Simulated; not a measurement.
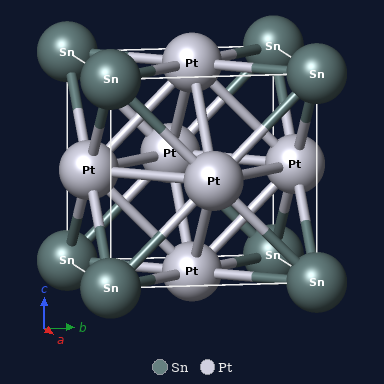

System: SnPt₃, space group Pm-3m (No. 221). The picture shows the cell.

Structure:
```
CELL_PARAMETERS angstrom
4.02514 0.00000 0.00000
0.00000 4.02514 0.00000
0.00000 0.00000 4.02514
ATOMIC_POSITIONS crystal
Sn 0.00000 0.00000 0.00000
Pt 0.00000 0.50000 0.50000
Pt 0.50000 0.00000 0.50000
Pt 0.50000 0.50000 0.00000
```

Input of one of the runs behind the figure:
```
crystal:
  lattice:
    - [4.0251362846, 0.0, 0.0]
    - [0.0, 4.0251362846, 0.0]
    - [0.0, 0.0, 4.0251362846]
  atoms:
    - { symbol: Sn, position: [0.0, 0.0, 0.0] }
    - { symbol: Pt, position: [0.0, 0.5, 0.5] }
    - { symbol: Pt, position: [0.5, 0.0, 0.5] }
    - { symbol: Pt, position: [0.5, 0.5, 0.0] }
basis:
  ecutwfc: 500
kpoints:
  mp_grid: { grid: [14, 14, 14] }
hamiltonian:
  xc: r2scan
scf:
  occupations: { method: gaussian, width: 0.1 }
output:
  forces: true
  stress: true
  eigenvalues: true
```

Launched with:
```bash
dft run input.yaml --threads 1 --pin off --max-ram 2560MiB --backend cpu --events-out ev --progress --plain --runs-dir out
```

Calculation: energy, stress and cell of a relaxed crystal along a series of strains, atoms and what the cell freedom names relaxed within the symmetry; plane waves with PAW datasets, Γ-centred k mesh; energies extrapolated to zero smearing. Level: r2SCAN, no spin polarisation.

wave cutoff 500 eV; k mesh 14×14×14; occupations Gaussian; smearing width 0.1 eV; strain kind uniaxial along a; cell freedom lengths b and c free, angles held.

What does the calculation give for the energy change against strain? The strain takes the values −2, −1, 0, 1 %.

The energy rises on both sides of the starting structure, which is therefore the lowest of these points. The energy change is 2.67 meV/atom at strain −2 % and 0.64 meV/atom at 1 %; the lowest computed point is at strain 0 % (0.00 meV/atom), and no other minimum shows. The solid is metallic at every point.

```
strain (%)  energy change (meV/atom)
        -2                      2.67
        -1                      0.65
         0                      0.00
         1                      0.64
```

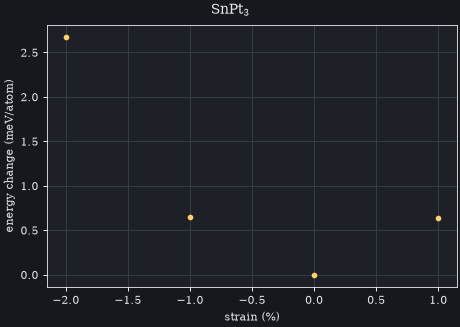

Wall time of the runs with 4 atoms in the input: r2SCAN single point, 43 s; r2SCAN cell relaxation (3 runs), 6.9 to 8.2 min each. They ran on one thread of Arm Neoverse V1. This isn't a like-for-like benchmark. The hosts were shared, and the program was a development build.
